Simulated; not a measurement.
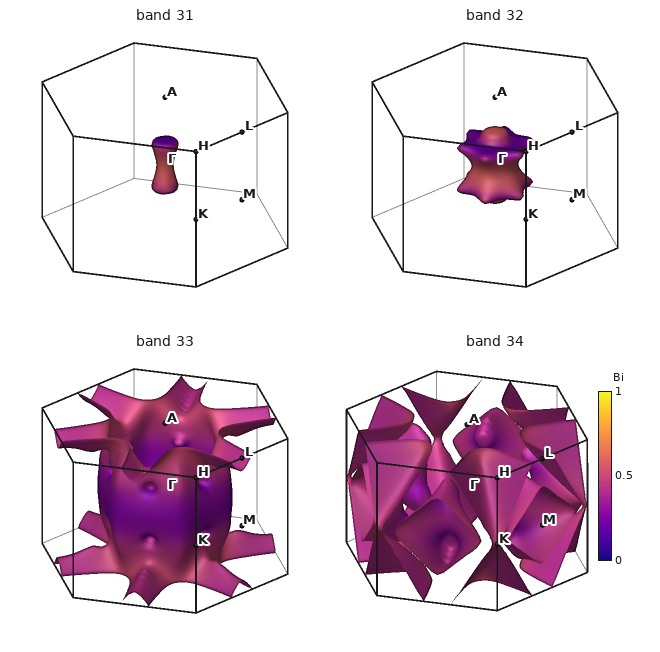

Fermi surface of BiPt (P6_3/mmc), coloured by the weight of the states on Bi (Voronoi cells).

Method: DFT PBE, scalar-relativistic, plane waves, PAW; levels and slopes on a dense k mesh at the converged density. No spin polarisation. Mesh 30×30×20, interpolated with the band slopes. Unrelaxed database geometry (residual pressure 8 GPa).

On which elements do the states at the Fermi level lie?

Answer. Band 31: Pt (57 %) and Bi (43 %). Band 32: Pt (56 %) and Bi (44 %). Band 33: Pt (59 %) and Bi (41 %). Band 34: Pt (58 %) and Bi (42 %).

Spin-orbit coupling is left out; with Bi and Pt it can split, shift or remove sheets.

Cost: the run behind this (4 atoms in its input) took 2.7 min on one thread of Intel Xeon Platinum 8259CL (Skylake/Cascade Lake), with a peak memory of 1.7 GiB. The host was shared with other jobs. The program was a development build.
